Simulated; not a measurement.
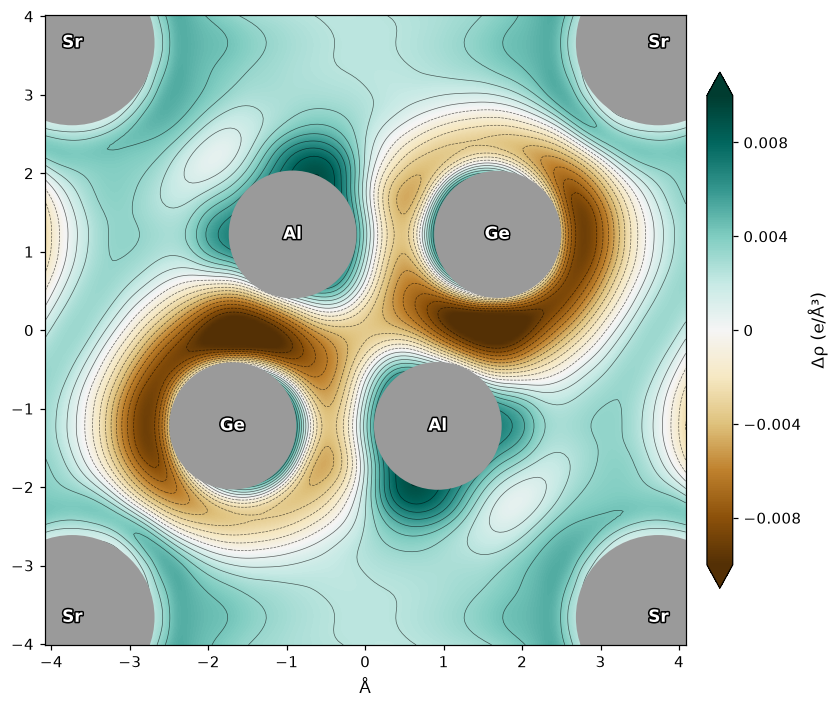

SrAl$_{2}$Ge$_{2}$: difference of two self-consistent densities at the same geometry, ρ(PBEsol) − ρ(r2SCAN), on the (110) plane of the conventional cell. Grey discs cover the cores, where the PAW densities can't be compared. Cores are masked to 1.0 Å (Sr), 0.8 Å (Al) and 0.8 Å (Ge).

Space group P-3m1. The cell comes from a database of computed structures, not from a measurement.

Both runs: unnamed code, scalar-relativistic, plane waves and PAW, cutoffs of 420 and 500 eV, same k-points and PAW files (made with PBE).

> What differs between the two levels of theory?

Against r2SCAN, and outside the masked cores, the largest gain lies at the edge of the masked core of Al, and the largest loss, 0.012 e/Å³, lies 1.2 Å from a germanium nucleus and 1.4 Å from an aluminium one.
- Bader charges are Sr +1.39, Al +1.75 and Ge −2.45 e with r2SCAN and Sr +1.30, Al +1.56 and Ge −2.21 e with PBEsol. Among metals such charges hang on how the charge between the atoms is shared out.
- At this volume the pressure is 0 GPa with r2SCAN and −1 GPa with PBEsol.

Run times: 45 s (PBEsol) and 69 s (base cell), on 2 threads of Arm Neoverse N1 (shared host).
